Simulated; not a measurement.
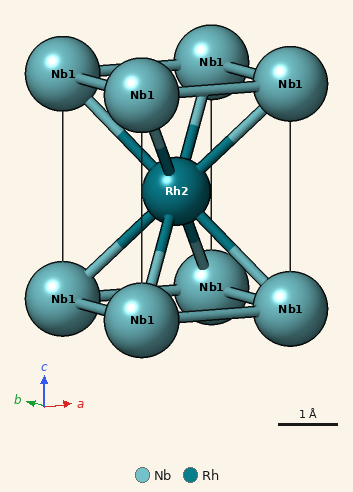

Figure 1. The structure as given in the input (ball-and-stick view of the cell of the calculation, seen slightly off an axis; atoms are numbered from 1 in the order of the input). Near neighbours in the crystal (not all of them lie inside the picture): Nb has 4 Nb at 2.86 Å and 8 Rh at 2.80 Å; Rh has 8 Nb at 2.80 Å and 4 Rh at 2.86 Å.

**Phonon calculation of NbRh (part 1 of 2)**

NbRh (P4/mmm, 2 atoms in the cell), computed with DFT PBE, scalar-relativistic, plane waves, PAW, no spin polarisation.

The structure derives from an entry of the Crystallography Open Database. It belongs to a series of runs on one base structure; here: electron-phonon coupling, resistivity and closed forms of Tc. Figures and captions count atoms from 1; the log counts them from 0 in places.

Log:
```
Engine: dft, aarch64-unknown-linux-gnu
Pseudopotentials: kind: paw
Pseudopotential: Nb, paw, valence charge 13, recommended cutoff 420 eV (normal), Nb.paw
Pseudopotential: Rh, paw, valence charge 17, recommended cutoff 420 eV (normal), Rh.paw
Functional definition: PBE
  parameter kappa = 0.804
  parameter beta = 0.06672455060314922
  exchange = pbe_x(kappa = kappa, mu = beta*pi^2/3)
  correlation = pbe_c(beta = beta)
Crystal: 16 atoms, lattice volume = 253.975 Å³
Basis set: ecut = 420 eV, 4949 PW (Γ), exchange–correlation on 80×80×108 points (8 copies of the dense FFT grid, shifted against one another)
Bands: 152, of which v1, the nominal top of the filled ones, is band 120 counted from 1 (119 counted from 0)
Symmetry: 128 space group operations
k-points: 30 of 180
Non-local potential: Nb, projectors of the file, l = 0: 3, l = 1: 2, l = 2: 2, l = 3: 1
Non-local potential: Rh, projectors of the file, l = 0: 3, l = 1: 2, l = 2: 2, l = 3: 1
PAW form: soft (Blöchl's): semilocal exchange-correlation on the pseudo side does not see the compensation charge
PAW one-centre angular grid: Nb, 590 points (default); XC on 64 Gauss nodes
PAW one-centre angular grid: Rh, 590 points (default); XC on 64 Gauss nodes
Initial density: handed on by an earlier stage of this run
Initial wavefunctions: those handed on with the density
Functional: x = pbe(κ = 0.804, μ = 0.2195149727645171), c = pbe(β = 0.06672455060314922)
SCF iter   1: F=—  HF=-87648.184533 eV  |F-HF|=—  |Δ(HF+E_count)|=         —  Δρ=3.97e-8  dr2=1.15e-12  ethr=1.00e-12  ⟨swp⟩=3.0  Hψ=11441  notcnv=0
preconditioner: auto → Kerker (q_TF=auto, 2.703 Å⁻¹)  [metal: Δε(μ)=0.009 eV  Ē_g=4.977 eV  σ=0.200 eV  W_gap=0.04  n_scr=90 (ndim 8)  ℏωp=24.7 eV  f_vac=0.000  D(μ)=11.45/eV (n_scr^D=98)]
SCF iter   2: F=-87648.184533 eV  HF=-87648.184533 eV  |F-HF|=0.00e0  |Δ(HF+E_count)|=    0.00e0  S|Δr|=    0.00e0  Δρ=2.27e-8  dr2=4.51e-13  ethr=1.00e-12  ⟨swp⟩=2.0  Hψ=8263  notcnv=0
SCF 1 converged in 2 iterations: F = -87648.184533 eV  dr2 = 4.51e-13
  greatest PAW one-centre occupation: 1.000 electrons in one spin orbital (limit 2), on the Rh atom at site 15 (counted from 0), in its partial waves of l = 0
Crystal: 2 atoms, lattice volume = 31.747 Å³
Basis set: ecut = 420 eV, 625 PW (Γ), exchange–correlation on 40×40×54 points (8 copies of the dense FFT grid, shifted against one another)
Bands: 19, of which v1, the nominal top of the filled ones, is band 15 counted from 1 (14 counted from 0)
Symmetry: 16 space group operations
k-points: 168 of 1440
Initial density: read from a saved state, or passed on in memory by an earlier SCF of this step, an earlier step, the calling program or the single point that the run made first
Initial wavefunctions: pseudopotential atomic-orbital guess
iter 1 solved again at ethr=3.76e-8 eV; its pass at ethr=3.10e-3 eV (dr2=1.13e-5 eV) is discarded
SCF iter   1: F=—  HF=-10956.023054 eV  |F-HF|=—  |Δ(HF+E_count)|=         —  Δρ=1.16e-6  dr2=1.15e-10  ethr=3.76e-8  ⟨swp⟩=3.0  Hψ=21393  notcnv=0
eigensolver tolerance schedule: the retry pair's looser diagonalisation over-reported the residual by 98184.70 of it (diagonalisation noise at an unbounded share of the residual, at the tolerance the schedule requests for it); recorded, not acted on — ethr = c·dr2/N_el stays at c = 1.0e-1
preconditioner: auto → none  [metal: Δε(μ)=0.009 eV  Ē_g=5.061 eV  σ=0.200 eV  W_gap=0.04  n_scr=6 (ndim 8)  ℏωp=24.7 eV  f_vac=0.000  D(μ)=1.43/eV (n_scr^D=14)]
SCF iter   2: F=-10956.023067 eV  HF=-10956.023067 eV  |F-HF|=2.91e-11  |Δ(HF+E_count)|=   1.31e-5  S|Δr|=    0.00e0  Δρ=7.21e-7  dr2=6.67e-11  ethr=1.00e-12  ⟨swp⟩=5.5  Hψ=11917  notcnv=0
SCF 2 converged in 2 iterations: F = -10956.023067 eV  dr2 = 6.67e-11
  greatest PAW one-centre occupation: 1.000 electrons in one spin orbital (limit 2), on the Rh atom at site 1 (counted from 0), in its partial waves of l = 0
phonons: the bands overlap, so this run is a metal and interpolates without the dipole-dipole term. If the crystal is really an insulator or semiconductor, its LO-TO splitting is missing
Symmetry: 2 space group operations
k-points: 55 of 180 (time reversal used)
iter 1 solved again at ethr=1.46e-8 eV; its pass at ethr=3.10e-3 eV (dr2=3.51e-5 eV) is discarded
SCF iter   1: F=—  HF=-87648.184451 eV  |F-HF|=—  |Δ(HF+E_count)|=         —  Δρ=1.05e-4  dr2=4.40e-5  ethr=1.46e-8  ⟨swp⟩=2.5  Hψ=29936  notcnv=0  defer=57
preconditioner: auto → Kerker (q_TF=auto, 2.703 Å⁻¹)  [metal: Δε(μ)=0.009 eV  Ē_g=4.978 eV  σ=0.200 eV  W_gap=0.04  n_scr=90 (ndim 8)  ℏωp=24.7 eV  f_vac=0.000  D(μ)=11.45/eV (n_scr^D=98)]
SCF iter   2: F=—  HF=-87648.184552 eV  |F-HF|=—  |Δ(HF+E_count)|=   1.01e-4  S|Δr|=    0.00e0  Δρ=6.09e-5  dr2=1.72e-5  ethr=1.46e-8  ⟨swp⟩=1.0  Hψ=7373  notcnv=0  defer=57
SCF iter   3: F=—  HF=-87648.184502 eV  |F-HF|=—  |Δ(HF+E_count)|=   5.06e-5  S|Δr|=    0.00e0  Δρ=9.78e-6  dr2=8.57e-7  ethr=7.17e-9  ⟨swp⟩=2.0  Hψ=10443  notcnv=0  defer=57
SCF iter   4: F=—  HF=-87648.184502 eV  |F-HF|=—  |Δ(HF+E_count)|=   1.17e-7  S|Δr|=    0.00e0  Δρ=2.90e-6  dr2=4.38e-8  ethr=3.57e-10  ⟨swp⟩=2.0  Hψ=10233  notcnv=0  defer=57
SCF iter   5: F=—  HF=-87648.184502 eV  |F-HF|=—  |Δ(HF+E_count)|=   4.25e-9  S|Δr|=    0.00e0  Δρ=1.23e-6  dr2=1.57e-8  ethr=1.82e-11  ⟨swp⟩=2.3  Hψ=11099  notcnv=0  defer=57
SCF iter   6: F=—  HF=-87648.184502 eV  |F-HF|=—  |Δ(HF+E_count)|=   1.28e-9  S|Δr|=    0.00e0  Δρ=5.49e-7  dr2=9.63e-10  ethr=6.53e-12  ⟨swp⟩=1.8  Hψ=7791  notcnv=0  defer=57
SCF iter   7: F=—  HF=-87648.184502 eV  |F-HF|=—  |Δ(HF+E_count)|=  5.82e-11  S|Δr|=    0.00e0  Δρ=1.45e-7  dr2=1.97e-10  ethr=1.00e-12  ⟨swp⟩=1.1  Hψ=7378  notcnv=0  defer=57
SCF iter   8: F=—  HF=-87648.184502 eV  |F-HF|=—  |Δ(HF+E_count)|=  2.91e-11  S|Δr|=    0.00e0  Δρ=6.17e-8  dr2=6.34e-12  ethr=1.00e-12  ⟨swp⟩=1.0  Hψ=7373  notcnv=0  defer=57
SCF iter   9: F=-87648.184502 eV  HF=-87648.184502 eV  |F-HF|=2.91e-11  |Δ(HF+E_count)|=    0.00e0  S|Δr|=    0.00e0  Δρ=1.19e-8  dr2=1.25e-12  ethr=1.00e-12  ⟨swp⟩=4.0  Hψ=28360  notcnv=0
SCF 3 converged in 9 iterations: F = -87648.184502 eV  dr2 = 1.25e-12
iter 1 solved again at ethr=5.87e-8 eV; its pass at ethr=3.10e-3 eV (dr2=1.41e-4 eV) is discarded
SCF iter   1: F=—  HF=-87648.184450 eV  |F-HF|=—  |Δ(HF+E_count)|=         —  Δρ=1.51e-4  dr2=2.31e-5  ethr=5.87e-8  ⟨swp⟩=2.1  Hψ=29133  notcnv=0  defer=57
SCF iter   2: F=—  HF=-87648.184554 eV  |F-HF|=—  |Δ(HF+E_count)|=   1.04e-4  S|Δr|=    0.00e0  Δρ=8.25e-5  dr2=7.40e-6  ethr=9.63e-9  ⟨swp⟩=1.1  Hψ=7487  notcnv=0  defer=57
SCF iter   3: F=—  HF=-87648.184505 eV  |F-HF|=—  |Δ(HF+E_count)|=   4.86e-5  S|Δr|=    0.00e0  Δρ=1.40e-5  dr2=3.21e-7  ethr=3.08e-9  ⟨swp⟩=2.0  Hψ=13010  notcnv=0  defer=57
SCF iter   4: F=—  HF=-87648.184505 eV  |F-HF|=—  |Δ(HF+E_count)|=   1.50e-8  S|Δr|=    0.00e0  Δρ=2.17e-6  dr2=1.16e-8  ethr=1.34e-10  ⟨swp⟩=2.0  Hψ=10389  notcnv=0  defer=57
SCF iter   5: F=—  HF=-87648.184505 eV  |F-HF|=—  |Δ(HF+E_count)|=  4.37e-11  S|Δr|=    0.00e0  Δρ=9.04e-7  dr2=1.45e-9  ethr=4.82e-12  ⟨swp⟩=2.3  Hψ=13944  notcnv=0  defer=57
SCF iter   6: F=—  HF=-87648.184505 eV  |F-HF|=—  |Δ(HF+E_count)|=  2.91e-10  S|Δr|=    0.00e0  Δρ=2.51e-7  dr2=1.55e-10  ethr=1.00e-12  ⟨swp⟩=2.1  Hψ=12382  notcnv=0  defer=57
SCF iter   7: F=—  HF=-87648.184505 eV  |F-HF|=—  |Δ(HF+E_count)|=    0.00e0  S|Δr|=    0.00e0  Δρ=5.69e-8  dr2=9.55e-12  ethr=1.00e-12  ⟨swp⟩=1.0  Hψ=7373  notcnv=0  defer=57
SCF iter   8: F=-87648.184505 eV  HF=-87648.184505 eV  |F-HF|=0.00e0  |Δ(HF+E_count)|=  1.46e-11  S|Δr|=    0.00e0  Δρ=1.96e-8  dr2=7.28e-13  ethr=1.00e-12  ⟨swp⟩=4.0  Hψ=27814  notcnv=0
SCF 4 converged in 8 iterations: F = -87648.184505 eV  dr2 = 7.28e-13
Initial density: superposition of atomic densities (neutral atoms: chi_scale 0, normalization atom), corrected by the library's trained network
SCF iter   1: F=—  HF=-10956.027999 eV  |F-HF|=—  |Δ(HF+E_count)|=         —  Δρ=1.10e-2  dr2=5.76e-2  ethr=1.77e-3  ⟨swp⟩=4.3  Hψ=12513  notcnv=0
preconditioner: auto → none  [metal: Δε(μ)=0.025 eV  Ē_g=5.103 eV  σ=0.200 eV  W_gap=0.10  n_scr=6 (ndim 8)  ℏωp=24.7 eV  f_vac=0.000  D(μ)=1.41/eV (n_scr^D=14)  sad-step TF]
SCF iter   2: F=—  HF=-10956.026092 eV  |F-HF|=—  |Δ(HF+E_count)|=   1.91e-3  S|Δr|=    0.00e0  Δρ=7.02e-3  dr2=2.87e-2  ethr=1.92e-4  ⟨swp⟩=1.0  Hψ=4536  notcnv=0
SCF iter   3: F=—  HF=-10956.023130 eV  |F-HF|=—  |Δ(HF+E_count)|=   2.96e-3  S|Δr|=    0.00e0  Δρ=1.30e-3  dr2=6.35e-4  ethr=9.56e-5  ⟨swp⟩=1.2  Hψ=3210  notcnv=0
SCF iter   4: F=—  HF=-10956.023058 eV  |F-HF|=—  |Δ(HF+E_count)|=   7.22e-5  S|Δr|=    0.00e0  Δρ=3.63e-4  dr2=1.94e-5  ethr=2.12e-6  ⟨swp⟩=2.0  Hψ=4178  notcnv=0
SCF iter   5: F=—  HF=-10956.023067 eV  |F-HF|=—  |Δ(HF+E_count)|=   9.53e-6  S|Δr|=    0.00e0  Δρ=7.60e-5  dr2=7.47e-7  ethr=6.47e-8  ⟨swp⟩=2.0  Hψ=5193  notcnv=0
SCF iter   6: F=—  HF=-10956.023067 eV  |F-HF|=—  |Δ(HF+E_count)|=   7.40e-7  S|Δr|=    0.00e0  Δρ=8.80e-6  dr2=1.01e-8  ethr=2.49e-9  ⟨swp⟩=2.2  Hψ=5714  notcnv=0
SCF iter   7: F=—  HF=-10956.023067 eV  |F-HF|=—  |Δ(HF+E_count)|=   2.70e-9  S|Δr|=    0.00e0  Δρ=1.68e-6  dr2=5.70e-10  ethr=3.35e-11  ⟨swp⟩=2.0  Hψ=4337  notcnv=0
SCF iter   8: F=-10956.023067 eV  HF=-10956.023067 eV  |F-HF|=2.18e-11  |Δ(HF+E_count)|=  6.91e-11  S|Δr|=    0.00e0  Δρ=2.88e-7  dr2=2.64e-11  ethr=1.00e-12  ⟨swp⟩=2.8  Hψ=7086  notcnv=0
SCF 5 converged in 8 iterations: F = -10956.023067 eV  dr2 = 2.64e-11
NSCF: frozen V_eff on 1001 k-points
SCF converged after 2 iterations
Stability not checked: this state was not tested for a lower state beside it, because cold or Methfessel-Paxton smearing, or corrected tetrahedra, fill the levels in a way that the test cannot read (fill_not_monotonic; see scf.lower_state_search)
Free energy (F): -87648.184533 eV
Harris-Foulkes:  -87648.184533 eV  (|F-HF|=0.00e0)
Internal energy: -87648.205931 eV  (E = F + TS)
E sigma→0 (E₀):  -87648.189883 eV
Entropy (-TS):   0.021398 eV (1.337 meV/atom)
Fermi energy:    19.940490 eV
--- Per-component energies (eV) ---
  E_band       = -1360.406329
  E_kinetic    = 7745.827575
  E_local      = -19389.596739  (includes V_loc(G=0)·N_el)
  E_nonlocal   = 3784.134822
  E_hartree    = 6732.609966
  E_xc         = -3184.821159
  E_vxc        = -3939.068834  (∫ρ·V_xc dr)
  E_paw        = -53279.561505  (= ΣΔE_a)
  E_vpaw       = -3026.930188  (= ΣTr[D̂ρ^β])
  E_aug_tail   = 0.007143  (compensation charges beyond the density's cutoff)
  E_ewald      = -30056.806034
  E_smearing   = 0.021398  (= −TS)
  E_closure    = 0.000000  (closes the sum)
  Σ components = -87648.184533   (vs F -87648.184533, Δ=0.00e0)
--- Forces (eV/Å), atoms counted from 1 ---
  atom   1  Nb     0.00000000    -0.00000000    -0.00000000
  atom   2  Rh    -0.00000000     0.00000000     0.00000000
  atom   3  Nb     0.00000000    -0.00000000     0.00000000
  atom   4  Rh     0.00000000     0.00000000     0.00000000
  atom   5  Nb     0.00000000     0.00000000     0.00000000
  atom   6  Rh    -0.00000000     0.00000000     0.00000000
  atom   7  Nb     0.00000000     0.00000000     0.00000000
  atom   8  Rh     0.00000000     0.00000000     0.00000000
  atom   9  Nb     0.00000000    -0.00000000    -0.00000000
  atom  10  Rh     0.00000000     0.00000000     0.00000000
  atom  11  Nb     0.00000000    -0.00000000    -0.00000000
  atom  12  Rh    -0.00000000     0.00000000     0.00000000
  atom  13  Nb     0.00000000    -0.00000000     0.00000000
  atom  14  Rh     0.00000000     0.00000000     0.00000000
  atom  15  Nb     0.00000000    -0.00000000    -0.00000000
  atom  16  Rh    -0.00000000     0.00000000     0.00000000
  max |Σ_I F_I| component: 4.12e-28 eV/Å
--- Band table (eV; the first three rows and the last of 30) ---
  k-point 0: bands = ["-58.4982", "-58.4979", "-58.4814", "-58.4814", "-58.4812", "-58.4812", "-58.4649", "-58.4647", "-35.0134", "-35.0099", "-34.9088", "-34.9088", "-34.9044", "-34.9044", "-34.8050", "-34.8028", "-26.4701", "-26.4701", "-26.4604", "-26.4604", "-26.4544", "-26.4458", "-26.4458", "-26.4447", "-26.4435", "-26.4435", "-26.4387", "-26.4387", "-26.4286", "-26.4286", "-26.4137", "-26.4073", "-26.2595", "-26.2595", "-26.2584", "-26.2584", "-26.2411", "-26.2411", "-26.2406", "-26.2406", "-11.5082", "-11.5082", "-11.4751", "-11.4751", "-11.3775", "-11.3775", "-11.3615", "-11.3615", "-11.1720", "-11.0884", "-11.0290", "-11.0290", "-11.0140", "-11.0140", "-10.9511", "-10.9000", "-10.5837", "-10.5837", "-10.5779", "-10.5779", "-10.4995", "-10.4995", "-10.4952", "-10.4952", "12.9646", "14.5830", "14.6368", "14.7591", "14.8151", "14.8151", "15.0161", "15.0161", "15.1284", "15.1944", "15.1944", "15.2123", "15.6075", "15.9470", "16.0043", "16.2055", "16.2055", "16.5214", "16.8366", "16.8366", "16.8367", "16.8367", "16.9241", "16.9241", "17.0171", "17.0171", "17.5228", "17.5228", "17.5365", "17.5697", "17.5697", "17.6660", "17.6660", "17.7594", "17.7594", "18.0762", "18.0762", "18.1869", "18.1869", "18.3425", "18.3425", "18.4148", "18.4519", "18.4519", "18.5437", "18.5437", "18.6444", "18.6758", "18.6758", "18.9584", "19.2719", "19.4239", "19.4616", "19.4616", "20.4564", "20.4614", "20.9081", "20.9081", "20.9576", "20.9576", "21.0041", "21.0948", "21.1500", "21.1500", "21.2325", "21.4351", "21.4351", "21.8061", "21.8061", "22.4124", "22.4124", "22.5210", "22.6440", "22.6440", "22.9477", "22.9477", "23.2334", "23.2334", "23.4016", "23.4016", "23.6197", "23.8286", "23.8628", "23.8628", "23.8842", "23.8842", "23.9966", "23.9966"]
```

Cost: the PBE phonon run behind this took 2.9 min (wall time) on 8 threads of Arm Neoverse V1, with a peak memory of 3.2 GiB. Command: `dft run input.yaml --threads 8 --pin off --max-ram 15360MiB --backend cpu --events-out ev --progress --plain --runs-dir out`. The host was shared, so the time is rough. The program was a development build.
